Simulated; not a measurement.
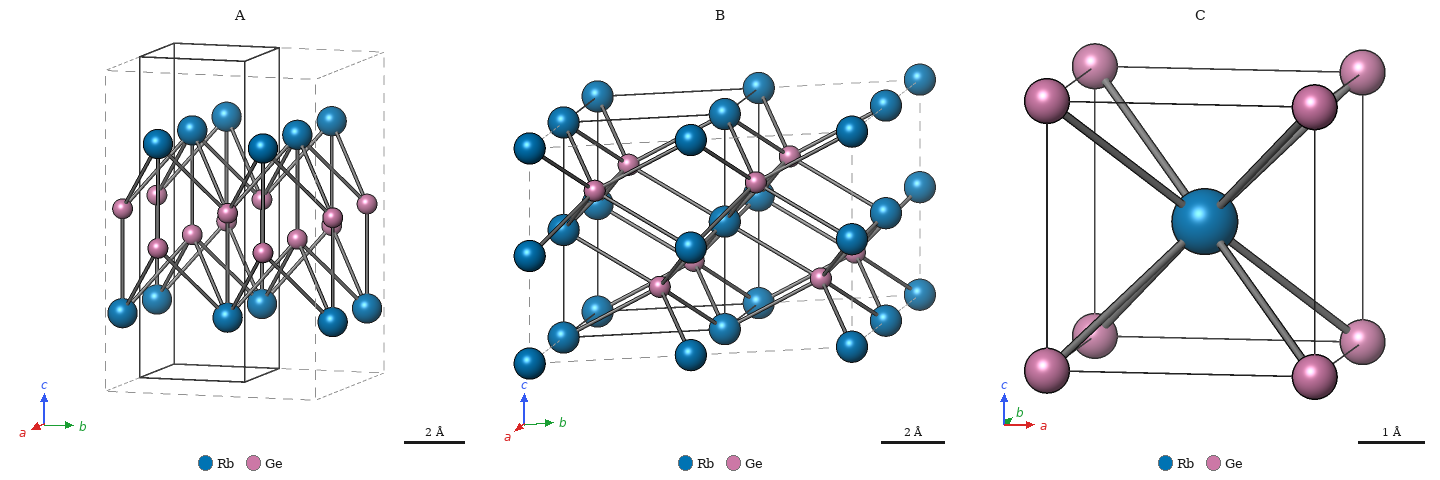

Three structures of RbGe, each relaxed to rest (conventional cells in solid outline, small ones repeated, each panel with its own scale). Method: DFT PBE, scalar-relativistic, plane waves, PAW, without spin polarisation.

> Name the structure in each panel.

A: 4 atoms a cell on a primitive tetragonal lattice, P4/nmm; B: nickel arsenide (NiAs) type, P6_3/mmc; C: caesium chloride (CsCl, B2) type, Pm-3m.

> Rank them by energy, lowest first.

A, then C (+359 meV/atom) and B (+775 meV/atom), energies at zero smearing.

> Collect the results in a table.

| panel | structure | E − E(lowest) (meV/atom) | volume (Å³/atom) | gap (eV) |
| --- | --- | --- | --- | --- |
| A | P4/nmm | 0 | 38.3 | metal |
| C | Pm-3m | 359 | 35.7 | metal |
| B | P6_3/mmc | 775 | 43.8 | metal |

Some of these may be structure types tried for this composition rather than known phases, and the most stable form need not be among them. Gaps are taken on the k-mesh, the band path or extra points of each run.

Cost: 3 timed runs behind this (PBE cell relaxation; inputs of 2 to 4 atoms) took 4.3 to 85 s of wall time each, on one thread of Intel Xeon Platinum 8375C (Ice Lake) or Intel Xeon Platinum 8488C (Sapphire Rapids), where recorded. Some hosts were shared, and the program was a development build.
